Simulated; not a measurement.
TiGa3 (4 atoms in the cell), run with an electronic-structure code.

```
crystal:
  lattice:
    - [-1.894499726, 1.894499726, 4.3669993682]
    - [1.894499726, -1.894499726, 4.3669993682]
    - [1.894499726, 1.894499726, -4.3669993682]
  atoms:
    - { symbol: Ti, position: [0.0, 0.0, 0.0] }
    - { symbol: Ga, position: [0.5, 0.5, 0.0] }
    - { symbol: Ga, position: [0.75, 0.25, 0.5] }
    - { symbol: Ga, position: [0.25, 0.75, 0.5] }
basis:
  ecutwfc: 420
  ecutrho_ratio: 2
kpoints:
  mp_grid: { grid: [12, 12, 12] }
hamiltonian:
  xc: pbesol
scf:
  occupations: { method: gaussian, width: 0.05 }
  max_iter: 80
output:
  forces: true
  stress: true
```

Command:
```bash
dft run input.yaml --threads 4 --pin off --max-ram 9216MiB --backend cpu --events-out ev --progress --plain --runs-dir out
```

How does the iteration go?

Answer. The run converged; it took 7 iterations. The residual falls at every step. The input holds an odd setting (a density cutoff under four times that of the waves). The SCF closed, but its energy differs from that of a run with usual settings by more than 1 meV per atom.

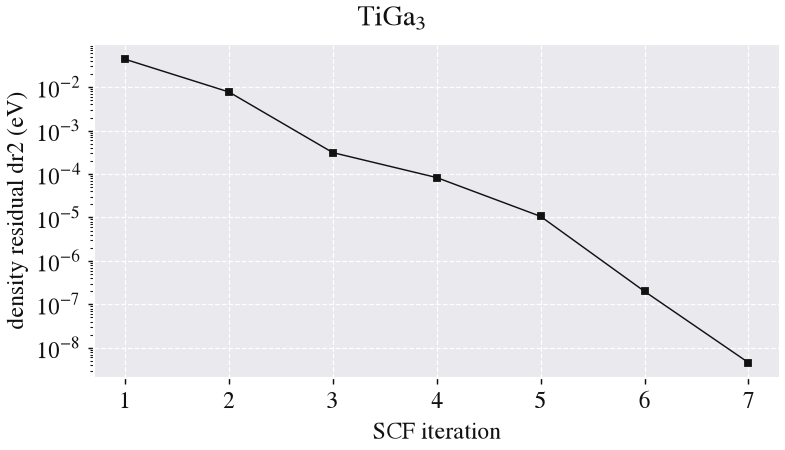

SCF iterations of a calculation: density residual dr2. The starting density is a sum of atomic densities corrected by a trained network.

Cost: of two timed runs behind this (inputs of 4 atoms), the shorter took 9.7 s of wall time and the longer 15 s, on 4 threads of Arm Neoverse V1. Among them: PBEsol single point, 15 s. The hosts were shared with other jobs. The program was a development build.
